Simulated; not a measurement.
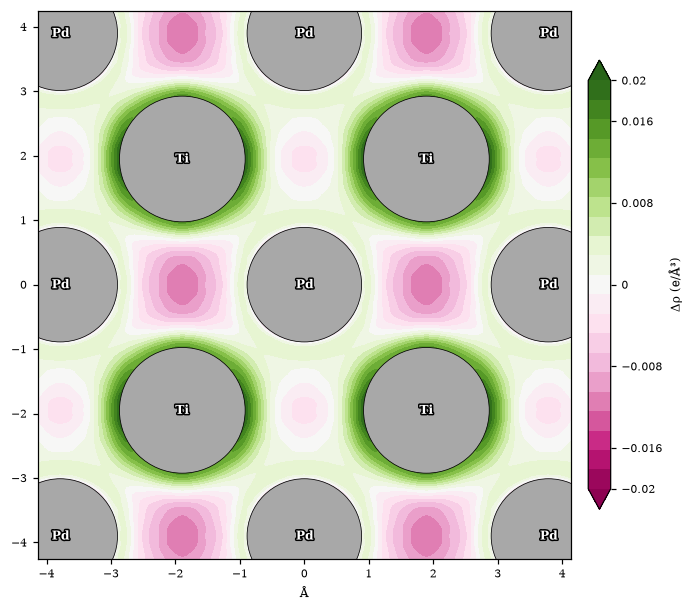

TiPd. Difference of the valence pseudo-densities of two functionals at the same geometry, on the (110) plane of the calculation cell: one of LDA and r2SCAN less the other.

Both computed with an electronic-structure code (plane waves, PAW), on the same k-point mesh. Grey discs cover the atomic cores.

Which was subtracted from which, and what does the map show?

It is LDA less r2SCAN. Against r2SCAN, LDA gives more density around Pd (+0.004 e/Å³ on average at 1.0 Å from the nucleus), more density around Ti (+0.008 e/Å³ on average at 1.1 Å from the nucleus) and less density in the space between the atoms (−0.006 e/Å³ on average).

Cost: of two timed runs behind this, the shorter needed 1.6 s of wall time and the longer 2.7 s, on 1 to 2 threads of Intel Xeon 6975P-C (Granite Rapids) or Intel Xeon at 2.3 GHz. Shared hosts; development build.
